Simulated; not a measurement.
Take the following structure.

```
Cd Zn S
1.0
     4.00018    0.00000    0.00000
     0.00000    4.00018    0.00000
     0.00000    0.00000    5.73438
Cd Zn S
1 1 2
Direct
  0.50000 0.50000 0.50000
  0.00000 0.00000 0.00000
  0.00000 0.50000 0.22483
  0.50000 0.00000 0.77517
```

Question: What crystal do these data define?

Answer: The compound is ZnCdS₂. The symmetry is that of P-4m2 (No. 115), on a primitive tetragonal lattice. Counting shared atoms by their share gives 1 Zn, 1 Cd, 2 S, or 4 atoms. Cd is coordinated by four S in a distorted tetrahedral arrangement at 2.55 Å. Zn bonds to four S in a tetrahedral arrangement at 2.38 Å. About every S there are two Cd and two Zn in a distorted tetrahedral arrangement (2.55 Å to Cd, 2.38 Å to Zn). The bonds build a three-dimensional framework.

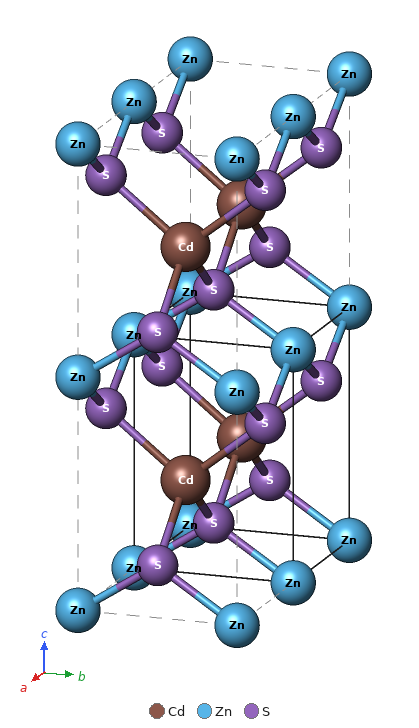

Shown here is a ball-and-stick view of the crystal, taken slightly off an axis. One conventional unit cell is drawn solid; the view covers 2×1×2 cells.

Provenance: a structure listed in the Materials Project, with elements exchanged, so it need not be a known form of the compound. Earlier steps of the study may have refined or changed the cell and positions. The program was used for an electronic-structure calculation on it.

Cost: the run behind this (4 atoms in its input, 2 SCF iterations) took 11 s of wall time on one thread of Intel Xeon 6975P-C (Granite Rapids), with a peak memory of 0.45 GiB. The command was `dft run input.yaml --threads 1 --pin off --max-ram 2560MiB --backend cpu --events-out ev --progress --plain --runs-dir out`. The host was shared, and the program was a development build.
